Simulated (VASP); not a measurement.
**Electronic-structure run, with input and output: TiO2 (part 1 of 2)**

The run: band-structure run of TiO2 (6 atoms in the cell). Method and program: Kohn-Sham DFT of a periodic cell, PBE, VASP PAW PBE potentials, recommended, release 54, no spin polarisation (VASP 6.6.1).

The structure derives from a Materials Project entry.

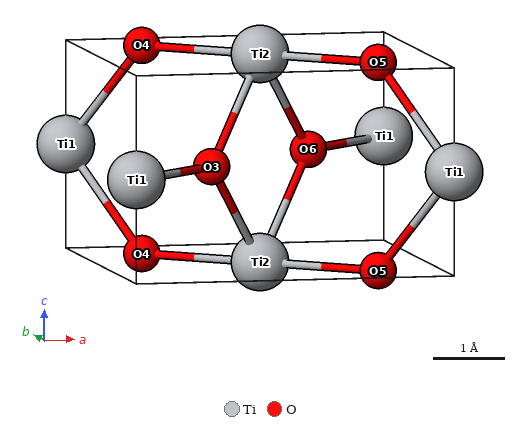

**Figure 1.** The structure (ball-and-stick view of the cell of the calculation, seen slightly off an axis; atoms are numbered from 1 in the order of the input).

**Results in brief**

| quantity | value |
| --- | --- |
| outcome | converged |
| space group (tolerance 0.01 Å) | P4₂/mnm (136) |
| electrons treated | 48 |
| free energy | −53.6524 eV |
| Fermi energy of the self-consistent step | 5.728 eV |
| gap on the k-point mesh | 1.84 eV |
| gap on the band path | 1.84 eV |
| pressure | 4.95 GPa |
| largest force (length of the vector) | 0.021 eV/Å |
| hardware | 1 thread of Intel Xeon (Granite Rapids), 176 GiB of memory available, shared host |

**INCAR**
```
SYSTEM = TiO2
PREC = Accurate ; ENCUT = 520
EDIFF = 1E-6 ; ISMEAR = -1
SIGMA = 0.05 ; LREAL = .False.
LASPH = .True. ; NELM = 60
ALGO = Normal ; ISIF = 2
LWAVE = .False. ; LCHARG = .False.
LMAXMIX = 4 ; GGA = PE
```

**KPOINTS**
```
Automatic mesh
0
Gamma
  6 6 9
  0 0 0
```

**KPOINTS_OPT**
```
path GXMGZRAZ,XR,MA
15
line-mode
reciprocal
 0.0000000000  0.0000000000  0.0000000000  G
 0.0000000000  0.5000000000  0.0000000000  X

 0.0000000000  0.5000000000  0.0000000000  X
 0.5000000000  0.5000000000  0.0000000000  M

 0.5000000000  0.5000000000  0.0000000000  M
 0.0000000000  0.0000000000  0.0000000000  G

 0.0000000000  0.0000000000  0.0000000000  G
 0.0000000000  0.0000000000  0.5000000000  Z

 0.0000000000  0.0000000000  0.5000000000  Z
 0.0000000000  0.5000000000  0.5000000000  R

 0.0000000000  0.5000000000  0.5000000000  R
 0.5000000000  0.5000000000  0.5000000000  A

 0.5000000000  0.5000000000  0.5000000000  A
 0.0000000000  0.0000000000  0.5000000000  Z

 0.0000000000  0.5000000000  0.0000000000  X
 0.0000000000  0.5000000000  0.5000000000  R

 0.5000000000  0.5000000000  0.0000000000  M
 0.5000000000  0.5000000000  0.5000000000  A
```

**POSCAR**
```
TiO2
1.0
    4.5998373239      0.0000000000      0.0000000000
    0.0000000000      4.5998373239      0.0000000000
    0.0000000000      0.0000000000      2.9592135600
Ti O
2 4
Direct
    0.0000000000      0.0000000000      0.5000000000
    0.5000000000      0.5000000000      0.0000000000
    0.3043213200      0.3043213200      0.5000000000
    0.1956786800      0.8043213200      0.0000000000
    0.8043213200      0.1956786800      0.0000000000
    0.6956786800      0.6956786800      0.5000000000
```

Launch command:
```bash
cat potpaw_PBE.54/Ti_sv/POTCAR potpaw_PBE.54/O/POTCAR > POTCAR
mpirun -np 1 vasp_std > vasp.out
```

**OSZICAR**
```
N       E                     dE             d eps       ncg     rms          rms(c)
DAV:   1     0.687796143745E+03    0.68780E+03   -0.25169E+04  2800   0.204E+03
DAV:   2     0.550367132501E+02   -0.63276E+03   -0.61317E+03  3024   0.596E+02
DAV:   3    -0.646371215094E+02   -0.11967E+03   -0.11603E+03  4356   0.219E+02
DAV:   4    -0.708623064819E+02   -0.62252E+01   -0.62191E+01  3776   0.533E+01
DAV:   5    -0.711609728452E+02   -0.29867E+00   -0.29860E+00  3940   0.945E+00    0.323E+01
DAV:   6    -0.541610573607E+02    0.17000E+02   -0.11953E+02  3396   0.104E+02    0.121E+01
DAV:   7    -0.537948323294E+02    0.36623E+00   -0.17681E+01  3572   0.333E+01    0.790E+00
DAV:   8    -0.538826063847E+02   -0.87774E-01   -0.50914E+00  3480   0.205E+01    0.464E+00
DAV:   9    -0.536434040151E+02    0.23920E+00   -0.22084E+00  3552   0.129E+01    0.117E+00
DAV:  10    -0.536524716010E+02   -0.90676E-02   -0.12292E-01  3484   0.272E+00    0.221E-01
DAV:  11    -0.536523828080E+02    0.88793E-04   -0.66608E-03  3600   0.596E-01    0.868E-02
DAV:  12    -0.536524056306E+02   -0.22823E-04   -0.54385E-04  3672   0.173E-01    0.628E-02
DAV:  13    -0.536523615024E+02    0.44128E-04   -0.19626E-04  3660   0.102E-01    0.774E-03
DAV:  14    -0.536523626788E+02   -0.11764E-05   -0.80432E-06  2996   0.226E-02    0.424E-03
DAV:  15    -0.536523630316E+02   -0.35282E-06   -0.22444E-06  2304   0.105E-02
   1 F= -.53652363E+02 E0= -.53652363E+02  d E =-.555230E-09
       N       E                     dE             ncg
DAV:   1     0.482448510802E+04   -0.25495E+05     2800
DAV:   2    -0.245169619765E+05   -0.29341E+05     2908
DAV:   3    -0.293841498060E+05   -0.48672E+04     4640
DAV:   4    -0.298110565968E+05   -0.42691E+03     3952
DAV:   5    -0.298311792467E+05   -0.20123E+02     3916
DAV:   6    -0.298315688440E+05   -0.38960E+00     3764
DAV:   7    -0.298315856403E+05   -0.16796E-01     3984
DAV:   8    -0.298315861023E+05   -0.46209E-03     3772
DAV:   9    -0.298315861262E+05   -0.23832E-04     2492
DAV:  10    -0.298315861276E+05   -0.14040E-05     2084
DAV:  11    -0.298315861278E+05   -0.21297E-06     1984
       N       E                     dE             ncg
DAV:   1     0.334721148850E+04   -0.87220E+05     2800
DAV:   2    -0.248060665914E+05   -0.28153E+05     2904
DAV:   3    -0.296406712985E+05   -0.48346E+04     4544
DAV:   4    -0.299847760729E+05   -0.34410E+03     3976
DAV:   5    -0.300026757783E+05   -0.17900E+02     3960
DAV:   6    -0.300029676719E+05   -0.29189E+00     3712
DAV:   7    -0.300029779742E+05   -0.10302E-01     3956
DAV:   8    -0.300029780992E+05   -0.12496E-03     3680
DAV:   9    -0.300029781033E+05   -0.40840E-05     2232
DAV:  10    -0.300029781037E+05   -0.42168E-06     1972
       N       E                     dE             ncg
DAV:   1     0.331767301800E+05   -0.51049E+05     1960
DAV:   2     0.132470295729E+05   -0.19930E+05     2032
DAV:   3     0.982071849189E+04   -0.34263E+04     3204
DAV:   4     0.956809144965E+04   -0.25263E+03     2772
DAV:   5     0.955582967398E+04   -0.12262E+02     2772
DAV:   6     0.955562888811E+04   -0.20079E+00     2604
DAV:   7     0.955562187424E+04   -0.70139E-02     2772
DAV:   8     0.955562177867E+04   -0.95567E-04     2628
DAV:   9     0.955562177582E+04   -0.28551E-05     1632
DAV:  10     0.955562177557E+04   -0.25002E-06     1388
```

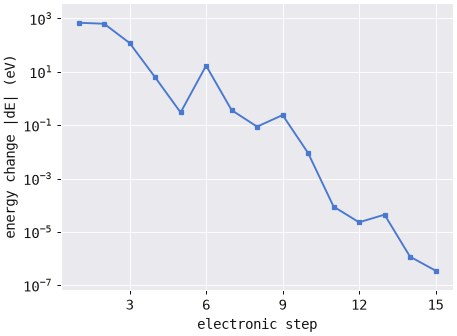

**Figure 2.** Convergence of the self-consistent field: energy change |dE| against the electronic step. It takes 15 electronic steps. The density is held fixed in the first few steps, and dE rises again when its update begins.

**Parts of OUTCAR**
```
SYSTEM = TiO2
   PREC = Accurate
   ENCUT = 520
   EDIFF = 1E-6
   ISMEAR = -1
   LREAL = .False.
   LASPH = .True.
   NELM = 60
   ISIF = 2
   GGA = PE

 ion  position               nearest neighbor table
   1  0.000  0.000  0.500-   4 1.95   5 1.95   4 1.95   5 1.95   3 1.98   6 1.98
   2  0.500  0.500  0.000-   3 1.95   6 1.95   3 1.95   6 1.95   5 1.98   4 1.98
   3  0.304  0.304  0.500-   2 1.95   2 1.95   1 1.98
   4  0.196  0.804  0.000-   1 1.95   1 1.95   2 1.98
   5  0.804  0.196  0.000-   1 1.95   1 1.95   2 1.98
   6  0.696  0.696  0.500-   2 1.95   2 1.95   1 1.98

  LATTYP: Found a simple tetragonal cell.
 ALAT       =     4.5998373239
 C/A-ratio  =     0.6433300466

  Lattice vectors:

 A1 = (   4.5998373239,   0.0000000000,   0.0000000000)
 A2 = (   0.0000000000,   4.5998373239,   0.0000000000)
 A3 = (   0.0000000000,   0.0000000000,   2.9592135600)

Analysis of symmetry for initial positions (statically):
=====================================================================
 Subroutine PRICEL returns:
 Original cell was already a primitive cell.

 Routine SETGRP: Setting up the symmetry group for a
 simple tetragonal supercell.

 Subroutine GETGRP returns: Found 16 space group operations
 (whereof  8 operations were pure point group operations)
 out of a pool of 16 trial point group operations.

The static configuration has the point symmetry D_2h.
 The point group associated with its full space group is D_4h.

Analysis of symmetry for dynamics (positions and initial velocities):
=====================================================================
 Subroutine PRICEL returns:
 Original cell was already a primitive cell.

 Routine SETGRP: Setting up the symmetry group for a
 simple tetragonal supercell.

 Subroutine GETGRP returns: Found 16 space group operations
 (whereof  8 operations were pure point group operations)
 out of a pool of 16 trial point group operations.

The dynamic configuration has the point symmetry D_2h.
 The point group associated with its full space group is D_4h.

 Subroutine INISYM returns: Found 16 space group operations
 (whereof  8 operations are pure point group operations),
 and found     1 'primitive' translations

----------------------------------------------------------------------------------------

                                     Primitive cell

  volume of cell :      62.6125

  direct lattice vectors                    reciprocal lattice vectors
     4.599837324  0.000000000  0.000000000     0.217398993  0.000000000  0.000000000
     0.000000000  4.599837324  0.000000000     0.000000000  0.217398993  0.000000000
     0.000000000  0.000000000  2.959213560     0.000000000  0.000000000  0.337927622

  length of vectors
     4.599837324  4.599837324  2.959213560     0.217398993  0.217398993  0.337927622

  position of ions in fractional coordinates (direct lattice)
     0.000000000  0.000000000  0.500000000
     0.500000000  0.500000000  0.000000000
     0.304321320  0.304321320  0.500000000
     0.195678680  0.804321320  0.000000000
     0.804321320  0.195678680  0.000000000
     0.695678680  0.695678680  0.500000000

  ion indices of the primitive-cell ions
   primitive index   ion index
                 1           1
                 2           2
                 3           3
                 4           4
                 5           5
                 6           6

----------------------------------------------------------------------------------------

 KPOINTS: Automatic mesh

Automatic generation of k-mesh.
 Grid dimensions read from file:
 generate k-points for:    6    6    9

 Generating k-lattice:

  Cartesian coordinates                     Fractional coordinates (reciprocal lattice)
     0.036233165  0.000000000  0.000000000     0.166666667  0.000000000  0.000000000
     0.000000000  0.036233165  0.000000000     0.000000000  0.166666667  0.000000000
     0.000000000  0.000000000  0.037547514     0.000000000  0.000000000  0.111111111

  Length of vectors
     0.036233165  0.036233165  0.037547514

  Shift w.r.t. Gamma in fractional coordinates (k-lattice)
     0.000000000  0.000000000  0.000000000

 Subroutine IBZKPT returns following result:
 ===========================================

 Found     50 irreducible k-points:

 Following reciprocal coordinates:
            Coordinates               Weight
  0.000000  0.000000  0.000000      1.000000
  0.166667  0.000000  0.000000      4.000000
  0.333333  0.000000  0.000000      4.000000
  0.500000  0.000000  0.000000      2.000000
  0.166667  0.166667  0.000000      4.000000
  0.333333  0.166667  0.000000      8.000000
  0.500000  0.166667  0.000000      4.000000
  0.333333  0.333333  0.000000      4.000000
  0.500000  0.333333  0.000000      4.000000
  0.500000  0.500000  0.000000      1.000000
  0.000000  0.000000  0.111111      2.000000
  0.166667  0.000000  0.111111      8.000000
  0.333333  0.000000  0.111111      8.000000
  0.500000  0.000000  0.111111      4.000000
  0.166667  0.166667  0.111111      8.000000
  0.333333  0.166667  0.111111     16.000000
  0.500000  0.166667  0.111111      8.000000
  0.333333  0.333333  0.111111      8.000000
  0.500000  0.333333  0.111111      8.000000
  0.500000  0.500000  0.111111      2.000000
  0.000000  0.000000  0.222222      2.000000
  0.166667  0.000000  0.222222      8.000000
  0.333333  0.000000  0.222222      8.000000
  0.500000  0.000000  0.222222      4.000000
 [... further k-points ...]
```
